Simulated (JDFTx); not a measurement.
# Band-structure run of BeSe

- system: BeSe (F-43m, 2 atoms in the cell)
- method: Kohn-Sham DFT of a periodic cell, PBEsol, SG15-PBE-1.2, no spin polarisation (JDFTx 1.7.0 (patched build))

The structure derives from an entry of the Crystallography Open Database.

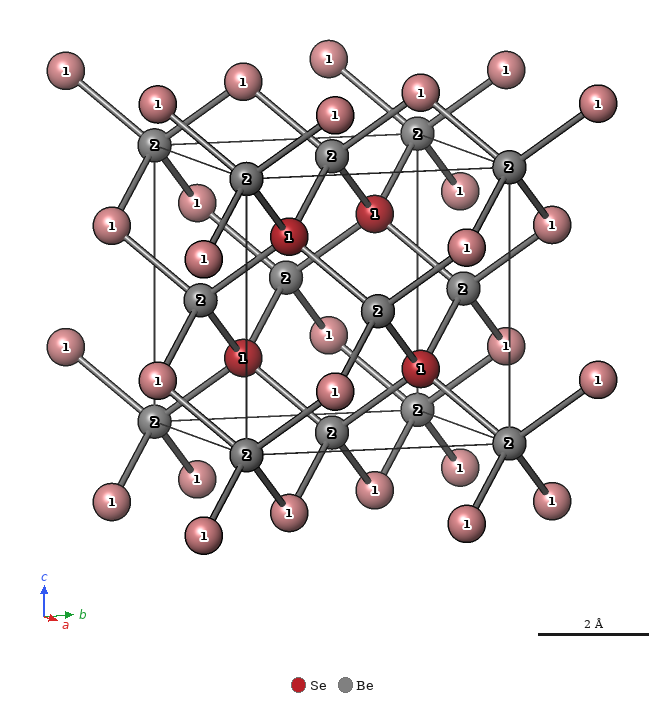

Fig. 1: The structure as given in the input (ball-and-stick view of the cell 4 times as large as that of the calculation, set on its symmetry axes, seen slightly off an axis; neighbours outside the cell are drawn fainter; atoms are numbered from 1 in the order of the input). An atom can appear more than once, as a periodic image.

Input file
```
lattice \
    0.0000000000     4.7904557259     4.7904557259 \
    4.7904557259     0.0000000000     4.7904557259 \
    4.7904557259     4.7904557259     0.0000000000
coords-type Cartesian
ion Se     7.1856835889     7.1856835889     7.1856835889 1
ion Be     0.0000000000     0.0000000000     0.0000000000 1

ion-species pseudo/Se.upf
ion-species pseudo/Be.upf
elec-cutoff 40 320
elec-ex-corr gga-PBEsol
elec-smearing Fermi 0.0018374661
elec-n-bands 10
electronic-minimize nIterations 30 energyDiffThreshold 1e-06
davidson-band-ratio 1.3
forces-output-coords Cartesian
include path.kpoints
symmetries none
fix-electron-density run.$VAR

dump-name bands.$VAR
dump End Ecomponents EigStats BandEigs Kpoints Forces
```

File path.kpoints
```
kpoint +0.0000000000 +0.0000000000 +0.0000000000 0.020000000000
kpoint +0.0714285714 +0.0000000000 +0.0714285714 0.020000000000
kpoint +0.1428571429 +0.0000000000 +0.1428571429 0.020000000000
kpoint +0.2142857143 +0.0000000000 +0.2142857143 0.020000000000
kpoint +0.2857142857 +0.0000000000 +0.2857142857 0.020000000000
kpoint +0.3571428571 +0.0000000000 +0.3571428571 0.020000000000
kpoint +0.4285714286 +0.0000000000 +0.4285714286 0.020000000000
kpoint +0.5000000000 +0.0000000000 +0.5000000000 0.020000000000
kpoint +0.5000000000 +0.0833333333 +0.5833333333 0.020000000000
kpoint +0.5000000000 +0.1666666667 +0.6666666667 0.020000000000
kpoint +0.5000000000 +0.2500000000 +0.7500000000 0.020000000000
kpoint +0.4375000000 +0.3125000000 +0.7500000000 0.020000000000
kpoint +0.3750000000 +0.3750000000 +0.7500000000 0.020000000000
kpoint +0.3281250000 +0.3281250000 +0.6562500000 0.020000000000
kpoint +0.2812500000 +0.2812500000 +0.5625000000 0.020000000000
kpoint +0.2343750000 +0.2343750000 +0.4687500000 0.020000000000
kpoint +0.1875000000 +0.1875000000 +0.3750000000 0.020000000000
kpoint +0.1406250000 +0.1406250000 +0.2812500000 0.020000000000
kpoint +0.0937500000 +0.0937500000 +0.1875000000 0.020000000000
kpoint +0.0468750000 +0.0468750000 +0.0937500000 0.020000000000
kpoint +0.0000000000 +0.0000000000 +0.0000000000 0.020000000000
kpoint +0.0833333333 +0.0833333333 +0.0833333333 0.020000000000
kpoint +0.1666666667 +0.1666666667 +0.1666666667 0.020000000000
kpoint +0.2500000000 +0.2500000000 +0.2500000000 0.020000000000
kpoint +0.3333333333 +0.3333333333 +0.3333333333 0.020000000000
kpoint +0.4166666667 +0.4166666667 +0.4166666667 0.020000000000
kpoint +0.5000000000 +0.5000000000 +0.5000000000 0.020000000000
kpoint +0.5250000000 +0.4500000000 +0.5250000000 0.020000000000
kpoint +0.5500000000 +0.4000000000 +0.5500000000 0.020000000000
kpoint +0.5750000000 +0.3500000000 +0.5750000000 0.020000000000
kpoint +0.6000000000 +0.3000000000 +0.6000000000 0.020000000000
kpoint +0.6250000000 +0.2500000000 +0.6250000000 0.020000000000
kpoint +0.5625000000 +0.2500000000 +0.6875000000 0.020000000000
kpoint +0.5000000000 +0.2500000000 +0.7500000000 0.020000000000
kpoint +0.5000000000 +0.2916666667 +0.7083333333 0.020000000000
kpoint +0.5000000000 +0.3333333333 +0.6666666667 0.020000000000
kpoint +0.5000000000 +0.3750000000 +0.6250000000 0.020000000000
kpoint +0.5000000000 +0.4166666667 +0.5833333333 0.020000000000
kpoint +0.5000000000 +0.4583333333 +0.5416666667 0.020000000000
kpoint +0.5000000000 +0.5000000000 +0.5000000000 0.020000000000
kpoint +0.4791666667 +0.4791666667 +0.5416666667 0.020000000000
kpoint +0.4583333333 +0.4583333333 +0.5833333333 0.020000000000
kpoint +0.4375000000 +0.4375000000 +0.6250000000 0.020000000000
kpoint +0.4166666667 +0.4166666667 +0.6666666667 0.020000000000
kpoint +0.3958333333 +0.3958333333 +0.7083333333 0.020000000000
kpoint +0.3750000000 +0.3750000000 +0.7500000000 0.020000000000
kpoint +0.6250000000 +0.2500000000 +0.6250000000 0.020000000000
kpoint +0.5833333333 +0.1666666667 +0.5833333333 0.020000000000
kpoint +0.5416666667 +0.0833333333 +0.5416666667 0.020000000000
kpoint +0.5000000000 +0.0000000000 +0.5000000000 0.020000000000
```

Launched with:
```bash
jdftx -c 1 -i bands.in -o bands.out
```

What the program printed
```
*************** JDFTx 1.7.0 (patched build) ***************

Input parsed successfully to the following command list (including defaults):
[... the input with its defaults ...]

---------- Initializing the Grid ----------
R =
[            0      4.79046      4.79046  ]
[      4.79046            0      4.79046  ]
[      4.79046      4.79046            0  ]
unit cell volume = 219.867
G =
[  -0.655802   0.655802   0.655802  ]
[   0.655802  -0.655802   0.655802  ]
[   0.655802   0.655802  -0.655802  ]
Minimum fftbox size, Smin = [  56  56  56  ]
Chosen fftbox size, S = [  56  56  56  ]

---------- Initializing tighter grid for wavefunction operations ----------
R =
[            0      4.79046      4.79046  ]
[      4.79046            0      4.79046  ]
[      4.79046      4.79046            0  ]
unit cell volume = 219.867
G =
[  -0.655802   0.655802   0.655802  ]
[   0.655802  -0.655802   0.655802  ]
[   0.655802   0.655802  -0.655802  ]
Minimum fftbox size, Smin = [  40  40  40  ]
Chosen fftbox size, S = [  40  40  40  ]

---------- Exchange Correlation functional ----------
Initalized PBEsol GGA exchange.
Initalized PBEsol GGA correlation.

---------- Setting up pseudopotentials ----------
Width of ionic core gaussian charges (only for fluid interactions / plotting) set to 0

Reading pseudopotential file 'pseudo/Se.upf':
  'Se' pseudopotential, 'PBE' functional
  Generated using ONCVPSP code by D. R. Hamann
  6 valence electrons, 0 orbitals, 6 projectors, 602 radial grid points, with lMax = 2
  Core radius for overlap checks: 2.56 bohrs.

Reading pseudopotential file 'pseudo/Be.upf':
  'Be' pseudopotential, 'PBE' functional
  Generated using ONCVPSP code by D. R. Hamann
  4 valence electrons, 0 orbitals, 4 projectors, 602 radial grid points, with lMax = 1
  Core radius for overlap checks: 1.95 bohrs.

Initialized 2 species with 2 total atoms.

Folded 50 k-points by 1x1x1 to 50 k-points.

---------- Setting up k-points, bands, fillings ----------
No reducable k-points.
Computing the number of bands and number of electrons
Calculating initial fillings.
nElectrons:  10.000000   nBands: 10   nStates: 50

----- Setting up reduced wavefunction bases (one per k-point) -----
average nbasis = 2656.900 , ideal nbasis = 2656.712

---------- Setting up ewald sum ----------
Optimum gaussian width for ewald sums = 2.175742 bohr.
Real space sum over 1331 unit cells with max indices [  5  5  5  ]
Reciprocal space sum over 2197 terms with max indices [  6  6  6  ]

---------- Allocating electronic variables ----------
Reading n from file 'run.n' ... done
Initializing wave functions:  (No orbitals for LCAO)  bandwidth-limited random numbers

----------- Band structure minimization -------------
Minimization will be done independently for each quantum number.

---- Minimization of quantum number:     0  [ +0.0000000 +0.0000000 +0.0000000 ]  0.040000000 ----
BandDavidson: Iter:   0  Eband: +0.168849716850205
BandDavidson: Iter:   1  Eband: +0.034923678359814  dEband: -1.339260e-01
BandDavidson: Iter:   2  Eband: -0.021474217528755  dEband: -5.639790e-02
BandDavidson: Iter:   3  Eband: -0.029654712516272  dEband: -8.180495e-03
[... 697 lines of inner loops ...]
BandDavidson: Iter:  17  Eband: -0.024072448388559  dEband: -1.127285e-06
BandDavidson: Iter:  18  Eband: -0.024073307466329  dEband: -8.590778e-07
BandDavidson: Converged (dEband<1.000000e-06)
	FillingsUpdate:  mu: +0.266550962  nElectrons: 10.000000

Dumping 'bands.eigStats' ...
	eMin: -3.424763 at state 20 ( [ +0.000000 +0.000000 +0.000000 ] spin 0 )
	HOMO: +0.223090 at state 0 ( [ +0.000000 +0.000000 +0.000000 ] spin 0 )
	mu  : +0.266551
	LUMO: +0.307805 at state 7 ( [ +0.500000 +0.000000 +0.500000 ] spin 0 )
	eMax: +0.776621 at state 7 ( [ +0.500000 +0.000000 +0.500000 ] spin 0 )
	HOMO-LUMO gap: +0.084715
	Optical gap  : +0.165355 at state 20 ( [ +0.000000 +0.000000 +0.000000 ] spin 0 )
Done!
```

Summary

| quantity | value |
| --- | --- |
| outcome | converged |
| space group (tolerance 0.01 Å) | F-43m (216) |
| electrons treated | 10 |
| gap on the band path | 2.31 eV |
| hardware | 1 thread of Intel Xeon (Granite Rapids), 32 GiB of memory available, shared host |
| wall time | 9.5 s |
| peak memory | 0.1 GiB |
